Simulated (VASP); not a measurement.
## Electronic-structure run of SiC (part 2 of 2)

The same run, continued: SiC (12 atoms in the cell); Kohn-Sham DFT of a periodic cell, PBEsol, VASP PAW PBE potentials, recommended, no spin polarisation (VASP 6.6.1); cutoff 520 eV, 12×12×2 k-mesh, Gaussian smearing of 0.03 eV. The structure derives from an entry of the Crystallography Open Database.

Geometry of the input (Å; fractional positions):
```
3.0798  0.0000  0.0000
-1.5399  2.6672  0.0000
0.0000  0.0000  15.1117
Si 0.0000  0.0000  0.1250
Si 0.0000  0.0000  0.6250
Si 0.3333  0.6667  0.2918
Si 0.6667  0.3333  0.7918
Si 0.3333  0.6667  0.9583
Si 0.6667  0.3333  0.4583
C  0.0000  0.0000  0.9997
C  0.0000  0.0000  0.4997
C  0.3333  0.6667  0.1668
C  0.6667  0.3333  0.6668
C  0.3333  0.6667  0.8333
C  0.6667  0.3333  0.3333
```

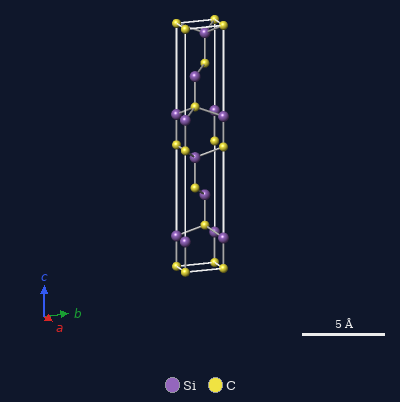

*The input geometry (ball-and-stick view of the cell of the calculation, seen slightly off an axis).*

**Parts of OUTCAR, continued**
```
 Following reciprocal coordinates:
            Coordinates               Weight
  0.000000  0.000000  0.000000      1.000000
  0.083333  0.000000  0.000000      6.000000
  0.166667 -0.000000  0.000000      6.000000
  0.250000  0.000000  0.000000      6.000000
  0.333333  0.000000  0.000000      6.000000
  0.416667  0.000000  0.000000      6.000000
  0.500000  0.000000  0.000000      3.000000
  0.083333  0.083333  0.000000      6.000000
  0.166667  0.083333  0.000000     12.000000
  0.250000  0.083333  0.000000     12.000000
  0.333333  0.083333  0.000000     12.000000
  0.416667  0.083333  0.000000     12.000000
  0.166667  0.166667  0.000000      6.000000
  0.250000  0.166667  0.000000     12.000000
  0.333333  0.166667  0.000000     12.000000
  0.416667  0.166667  0.000000      6.000000
  0.250000  0.250000  0.000000      6.000000
  0.333333  0.250000  0.000000     12.000000
  0.333333  0.333333  0.000000      2.000000
  0.000000  0.000000  0.500000      1.000000
  0.083333  0.000000  0.500000      6.000000
  0.166667 -0.000000  0.500000      6.000000
  0.250000  0.000000  0.500000      6.000000
  0.333333  0.000000  0.500000      6.000000
 [... further k-points ...]
   k-points           NKPTS =     38   k-points in BZ     NKDIM =     38   number of bands    NBANDS=     36
   number of dos      NEDOS =    301   number of ions     NIONS =     12
   total plane-waves  NPLWV =  64512
   dimension x,y,z NGX =    24 NGY =   24 NGZ =  112
   dimension x,y,z NGXF=    48 NGYF=   48 NGZF=  224
   ions per type =               6   6
   NGX,Y,Z   is equivalent  to a cutoff of  12.95, 12.95, 12.32 a.u.
   NGXF,Y,Z  is equivalent  to a cutoff of  25.91, 25.91, 24.64 a.u.
 SYSTEM =  SiC
   PREC   = accura    normal or accurate (medium, high low for compatibility)
   ISTART =      0    job   : 0-new  1-cont  2-samecut
   ICHARG =      2    charge: 1-file 2-atom 10-const
   ISPIN  =      1    spin polarized calculation?
   LNONCOLLINEAR =      F non collinear calculations
   LSORBIT =      F    spin-orbit coupling
   LASPH  =      T    aspherical Exc in radial PAW
   ENCUT  =  520.0 eV  38.22 Ry    6.18 a.u.   5.73  5.73 28.10*2*pi/ulx,y,z
   NELM   =     80;   NELMIN=  2; NELMDL= -5     # of ELM steps
   EDIFF  = 0.1E-05   stopping-criterion for ELM
   LREAL  =      F    real-space projection
   EDIFFG = 0.1E-04   stopping-criterion for IOM
   NSW    =      0    number of steps for IOM
   IBRION =     -1    ionic relax: 0-MD 1-quasi-New 2-CG
   NFREE  =      0    steps in history (QN), initial steepest desc. (CG)
   ISIF   =      2    stress and relaxation
   ISYM   =      2    0-nonsym 1-usesym 2-fastsym
   POTIM  = 0.5000    time-step for ionic-motion
   TEBEG  =    0.0;   TEEND  =   0.0 temperature during run
   PSTRESS=    0.0 pullay stress
   NELECT =      48.0000    total number of electrons
   NUPDOWN=      -1.0000    fix difference up-down
   EMIN   =  10.00;   EMAX   =-10.00  energy-range for DOS
   EFERMI =   0.00;   METHOD = LEGACY
   ISMEAR =     0;   SIGMA  =   0.03  broadening in eV -4-tet -1-fermi 0-gaus
   EFERMI_NEDOS =   21; number of points for ismear=-14 and -15
   IALGO  =     38    algorithm
   IMIX   =      4    mixing-type and parameters
     AMIX     =   0.40;   BMIX     =  1.00
     AMIX_MAG =   1.60;   BMIX_MAG =  1.00
  volume/ion in A,a.u.               =      10.34        69.81
  Fermi-wavevector in a.u.,A,eV,Ry     =   1.192676  2.253831 19.353969  1.422477
  Thomas-Fermi vector in A             =   2.328709
   LORBIT       =      0    0 simple, 1 ext, 2 COOP (PROOUT), +10 PAW based schemes
   GGA     = PS    functional components
   LHFCALC =     F    Hartree Fock is set to
   AEXX    =    0.0000 exact exchange contribution
   IVDW    =     0    specifies the selected vdW correction
   LEPSILON=     F    determine dielectric tensor
   LRPA    =     F    only Hartree local field effects (RPA)
 non-spin polarized calculation
 Gauss-broadening in eV      SIGMA  =   0.03
  energy-cutoff  :      520.00
  volume of cell :      124.14
 maximum number of plane-waves:      3364
 NGX is ok and might be reduce to    24
   NGX = 11   NGY = 11   NGZ = 57

 number of electron      47.9999999 magnetization

 Free energy of the ion-electron system (eV)
  ---------------------------------------------------
  ext. energy  EPLUGINS =         0.00000000
  ---------------------------------------------------
  free energy    TOTEN  =       -95.50529937 eV

  energy without entropy =      -95.50529937  energy(sigma->0) =      -95.50529937

 the core state eigenenergies are
   1-  1s  -1771.2869  2s   -125.1610  2p    -81.1921
   2-  1s  -1771.2869  2s   -125.1610  2p    -81.1921
   3-  1s  -1771.2347  2s   -125.1113  2p    -81.1424
   4-  1s  -1771.2347  2s   -125.1113  2p    -81.1424
   5-  1s  -1771.2268  2s   -125.0973  2p    -81.1287
   6-  1s  -1771.2268  2s   -125.0973  2p    -81.1287
   7-  1s   -255.6477
   8-  1s   -255.6477
   9-  1s   -255.7258
  10-  1s   -255.7258
  11-  1s   -255.6627
  12-  1s   -255.6627

 E-fermi :   8.2460     XC(G=0): -11.5037     alpha+bet :-16.4369

 val. band max:        8.1032237611   @ k =   0.0000   0.0000   0.0000
 cond. band min:      10.0152240891   @ k =   0.5000   0.0000   0.0000
 fundamental gap:      1.9120003280
 Fermi energy:         8.2459617333

 k-point     1 :       0.0000    0.0000    0.0000
  band No.  band energies     occupation
      1      -7.3745      2.00000
      2      -6.8505      2.00000
      3      -6.8151      2.00000
      4      -5.3104      2.00000
      5      -5.2823      2.00000
      6      -3.7699      2.00000
      7      -0.5470      2.00000
      8       1.8261      2.00000
      9       1.8639      2.00000
     10       5.6625      2.00000
     11       5.6885      2.00000
     12       6.9530      2.00000
     13       6.9530      2.00000
     14       7.1396      2.00000
     15       7.1396      2.00000
     16       7.2496      2.00000
     17       7.2496      2.00000
     18       7.7187      2.00000
     19       7.7187      2.00000
     20       7.7996      2.00000
     21       7.7996      2.00000
     22       8.0668      2.00000
     23       8.1032      2.00000
     24       8.1032      2.00000
     25      13.2215      0.00000
     26      13.3899      0.00000
     27      13.8010      0.00000
     28      14.3121      0.00000
     29      14.3590      0.00000
     30      14.7035      0.00000
     31      14.9451      0.00000
     32      14.9451      0.00000
     33      15.1792      0.00000
     34      15.1794      0.00000
     35      15.4057      0.00000
     36      15.4834      0.00000

 k-point     2 :       0.0833    0.0000    0.0000
  band No.  band energies     occupation
      1      -7.2533      2.00000
      2      -6.7311      2.00000
      3      -6.6953      2.00000
      4      -5.1967      2.00000
      5      -5.1685      2.00000
      6      -3.6677      2.00000
      7      -0.4354      2.00000
      8       1.9058      2.00000
      9       1.9440      2.00000
     10       5.6137      2.00000
     11       5.6493      2.00000
     12       6.2623      2.00000
     13       6.5341      2.00000
     14       6.6362      2.00000
     15       6.7111      2.00000
     16       6.9542      2.00000
     17       7.0366      2.00000
     18       7.2673      2.00000
     19       7.3505      2.00000
     20       7.6249      2.00000
     21       7.6570      2.00000
     22       7.6877      2.00000
     23       7.9891      2.00000
     24       8.0563      2.00000
     25      13.5204      0.00000
     26      13.7196      0.00000
     27      13.9504      0.00000
     28      14.4019      0.00000
     29      14.5387      0.00000
     30      14.6318      0.00000
     31      14.8016      0.00000
     32      14.9934      0.00000
     33      15.2252      0.00000
     34      15.2498      0.00000
     35      15.3674      0.00000
     36      15.4183      0.00000

 k-point     3 :       0.1667   -0.0000    0.0000
  band No.  band energies     occupation
      1      -6.8928      2.00000
      2      -6.3763      2.00000
      3      -6.3391      2.00000
      4      -4.8610      2.00000
      5      -4.8321      2.00000
      6      -3.3704      2.00000
      7      -0.1098      2.00000
      8       2.1052      2.00000
      9       2.1428      2.00000
     10       4.7594      2.00000
     11       4.9170      2.00000
     12       5.0173      2.00000
     13       5.5307      2.00000
     14       5.5824      2.00000
     15       6.1985      2.00000
     16       6.3206      2.00000
     17       6.4599      2.00000
     18       6.5133      2.00000
     19       6.5662      2.00000
     20       6.7674      2.00000
     21       7.3359      2.00000
     22       7.3750      2.00000
     23       7.7602      2.00000
     24       7.8682      2.00000
     25      12.7272      0.00000
     26      13.1173      0.00000
     27      13.2091      0.00000
     28      13.8967      0.00000
     29      14.3870      0.00000
     30      14.8206      0.00000
     31      15.1900      0.00000
     32      15.3156      0.00000
     33      15.5187      0.00000
     34      15.6489      0.00000
     35      15.6666      0.00000
     36      16.0262      0.00000

 k-point     4 :       0.2500    0.0000    0.0000
  band No.  band energies     occupation
      1      -6.3029      2.00000
      2      -5.7982      2.00000
      3      -5.7581      2.00000
      4      -4.3232      2.00000
      5      -4.2930      2.00000
      6      -2.9154      2.00000
      7       0.3814      2.00000
      8       2.1167      2.00000
      9       2.1783      2.00000
     10       3.2803      2.00000
     11       3.4464      2.00000
     12       3.6066      2.00000
     13       4.4256      2.00000
     14       4.5315      2.00000
     15       5.0562      2.00000
     16       5.6618      2.00000
     17       6.0200      2.00000
     18       6.0592      2.00000
     19       6.1659      2.00000
     20       6.4500      2.00000
     21       6.9505      2.00000
     22       6.9803      2.00000
     23       7.3926      2.00000
     24       7.5717      2.00000
     25      11.6644      0.00000
     26      11.9004      0.00000
     27      12.3773      0.00000
     28      13.0103      0.00000
     29      13.7811      0.00000
     30      14.1793      0.00000
     31      14.6238      0.00000
     32      15.0648      0.00000
     33      15.5915      0.00000
     34      15.7626      0.00000
     35      15.9148      0.00000
     36      16.1453      0.00000

 k-point     5 :       0.3333    0.0000    0.0000
  band No.  band energies     occupation
      1      -5.5080      2.00000
      2      -5.0282      2.00000
      3      -4.9811      2.00000
      4      -3.6417      2.00000
      5      -3.6098      2.00000
      6      -2.4233      2.00000
      7       0.7329      2.00000
      8       1.0872      2.00000
      9       1.3647      2.00000
     10       2.0751      2.00000
     11       2.3708      2.00000
     12       2.5084      2.00000
     13       3.6024      2.00000
     14       3.9907      2.00000
     15       4.2027      2.00000
     16       5.2244      2.00000
     17       5.6060      2.00000
     18       5.6393      2.00000
     19       5.7693      2.00000
     20       6.3620      2.00000
     21       6.5986      2.00000
     22       6.6270      2.00000
     23       7.0137      2.00000
     24       7.2780      2.00000
     25      10.8133      0.00000
     26      10.8981      0.00000
     27      11.7394      0.00000
     28      12.3194      0.00000
     29      13.2601      0.00000
     30      13.3823      0.00000
     31      14.0249      0.00000
     32      14.2022      0.00000
     33      15.0776      0.00000
     34      15.5329      0.00000
     35      15.7478      0.00000
     36      15.9602      0.00000

 [... the levels of 18 k-points are left out ...]

 k-point    24 :       0.3333    0.0000    0.5000
  band No.  band energies     occupation
      1      -5.3810      2.00000
      2      -5.3810      2.00000
      3      -4.4012      2.00000
      4      -4.4012      2.00000
      5      -2.8273      2.00000
      6      -2.8273      2.00000
      7       0.9324      2.00000
      8       0.9324      2.00000
      9       1.5850      2.00000
     10       1.5850      2.00000
     11       2.7840      2.00000
     12       2.7840      2.00000
     13       3.2843      2.00000
     14       3.2843      2.00000
     15       5.2806      2.00000
     16       5.2806      2.00000
     17       5.3263      2.00000
     18       5.3263      2.00000
     19       6.0774      2.00000
     20       6.0774      2.00000
     21       6.6635      2.00000
     22       6.6635      2.00000
     23       7.0825      2.00000
     24       7.0825      2.00000
     25      10.8780      0.00000
     26      10.8780      0.00000
     27      12.0482      0.00000
     28      12.0482      0.00000
     29      13.3182      0.00000
     30      13.3182      0.00000
     31      14.1118      0.00000
     32      14.1118      0.00000
     33      15.2042      0.00000
     34      15.2042      0.00000
     35      15.9314      0.00000
     36      15.9365      0.00000

 [... further k-points ...]

------------------------ aborting loop because EDIFF is reached ----------------------------------------

  FORCE on cell =-STRESS in cart. coord.  units (eV):
  Direction    XX          YY          ZZ          XY          YZ          ZX
  --------------------------------------------------------------------------------------
  -------------------------------------------------------------------------------------
  Total        0.1109314      0.1109314      0.1069423      0.0000000      0.0000000      0.0000000
  in kB        1.4317501      1.4317501      1.3802631      0.0000000      0.0000000      0.0000000
  external PRESSURE =       1.4145877 kB  Pullay stress =       0.0000000 kB

 VOLUME and BASIS-vectors are now :
 -----------------------------------------------------------------------------
  energy-cutoff  :      520.00
  volume of cell :      124.14
      direct lattice vectors                 reciprocal lattice vectors
     3.079834854  0.000000000  0.000000000     0.324692734  0.187461438  0.000000000
    -1.539917427  2.667215218  0.000000000     0.000000000  0.374922876  0.000000000
     0.000000000  0.000000000 15.111673139     0.000000000  0.000000000  0.066174009

 POSITION                                       TOTAL-FORCE (eV/Angst)
 -----------------------------------------------------------------------------------
      0.00000      0.00000      1.88951        -0.000000      0.000000      0.000222
      0.00000      0.00000      9.44535         0.000000     -0.000000      0.000222
     -0.00000      1.77814      4.40987         0.000000     -0.000000     -0.000545
      1.53992      0.88907     11.96571        -0.000000      0.000000     -0.000545
     -0.00000      1.77814     14.48169         0.000000     -0.000000     -0.000043
      1.53992      0.88907      6.92586         0.000000      0.000000     -0.000043
      0.00000      0.00000     15.10697         0.000000     -0.000000     -0.000648
      0.00000      0.00000      7.55113         0.000000     -0.000000     -0.000648
     -0.00000      1.77814      2.52103        -0.000000      0.000000      0.000342
      1.53992      0.88907     10.07687         0.000000     -0.000000      0.000342
     -0.00000      1.77814     12.59282         0.000000     -0.000000      0.000673
      1.53992      0.88907      5.03698        -0.000000      0.000000      0.000673
 -----------------------------------------------------------------------------------
    total drift:                               -0.000000     -0.000000      0.000543

  FREE ENERGIE OF THE ION-ELECTRON SYSTEM (eV)
  ---------------------------------------------------
  free  energy   TOTEN  =       -95.5052993713 eV

  energy  without entropy=      -95.5052993713  energy(sigma->0) =      -95.50529937
```

**CONTCAR**
```
SiC
   1.00000000000000
     3.0798348540000000    0.0000000000000000    0.0000000000000000
    -1.5399174270000000    2.6672152183000000    0.0000000000000000
     0.0000000000000000    0.0000000000000000   15.1116731387000005
  Si              C
     6     6
Direct
     0.0000000000000000    0.0000000000000000    0.1250363669783638
     0.0000000000000000    0.0000000000000000    0.6250363669783638
     0.3333333300000021    0.6666666699999979    0.2918190985855702
     0.6666666699999979    0.3333333300000021    0.7918190985855702
     0.3333333300000021    0.6666666699999979    0.9583117383836282
     0.6666666699999979    0.3333333300000021    0.4583117383836282
     0.0000000000000000    0.0000000000000000    0.9996886894007773
     0.0000000000000000    0.0000000000000000    0.4996886894007773
     0.3333333300000021    0.6666666699999979    0.1668269790880998
     0.6666666699999979    0.3333333300000021    0.6668269790880998
     0.3333333300000021    0.6666666699999979    0.8333171275635536
     0.6666666699999979    0.3333333300000021    0.3333171275635536

  0.00000000E+00  0.00000000E+00  0.00000000E+00
  0.00000000E+00  0.00000000E+00  0.00000000E+00
  0.00000000E+00  0.00000000E+00  0.00000000E+00
  0.00000000E+00  0.00000000E+00  0.00000000E+00
  0.00000000E+00  0.00000000E+00  0.00000000E+00
  0.00000000E+00  0.00000000E+00  0.00000000E+00
  0.00000000E+00  0.00000000E+00  0.00000000E+00
  0.00000000E+00  0.00000000E+00  0.00000000E+00
  0.00000000E+00  0.00000000E+00  0.00000000E+00
  0.00000000E+00  0.00000000E+00  0.00000000E+00
  0.00000000E+00  0.00000000E+00  0.00000000E+00
  0.00000000E+00  0.00000000E+00  0.00000000E+00
```

**Summary**

```tsv
quantity	value
outcome	converged
space group (tolerance 0.01 Å)	P6₃mc (186)
electrons treated	48
free energy	−95.5053 eV
Fermi energy of the self-consistent step	8.246 eV
gap on the k-point mesh	1.91 eV
gap on the band path	1.91 eV
pressure	0.14 GPa
largest force (length of the vector)	0.001 eV/Å
wall time	66 s (CPU time 4.3 min)
peak memory	0.36 GiB
```

Hardware: 4 MPI ranks of Intel Xeon 6975P-C (Granite Rapids). The host was shared with other jobs.
